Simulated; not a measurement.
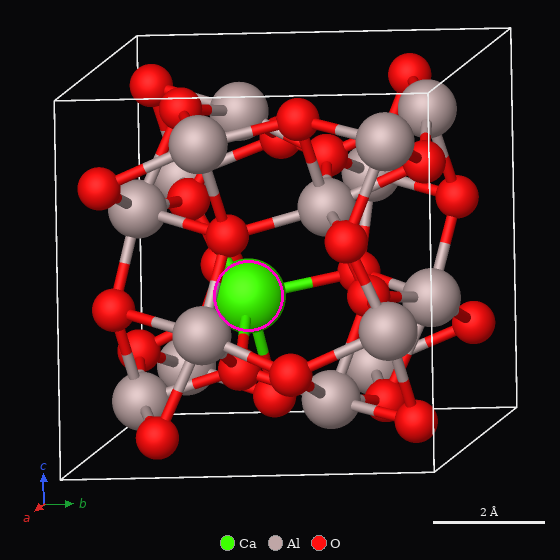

This ball-and-stick model is shown slightly off an axis. Lines trace the edges of the supercell. The host is Al2O3, in a cell of 40 sites, and the cell is neutral. A ring marks the defect's site.

### What defect is present?

Calcium on an aluminium site (a substitutional impurity). It is bonded to six O at about 2.1 to 2.3 Å.

Level of theory: DFT PBE, scalar-relativistic, plane waves, PAW. Settings were a kinetic-energy cutoff of 420 eV, k-grid 2×2×2, Gaussian smearing of 0.02 eV, collinear spins.

### Does the calculation give a net moment?

Yes, a net moment of 1.0 μB per cell in this solution.

The atoms were relaxed in the host's cell with DFT PBE, scalar-relativistic, plane waves, PAW.

The PBE relaxation behind this (40 atoms in its input) took 45 s of wall time on 8 threads of Arm Neoverse V1, with a peak memory of 1.2 GiB. The machine was shared, so the time is rough. The program was a development build.
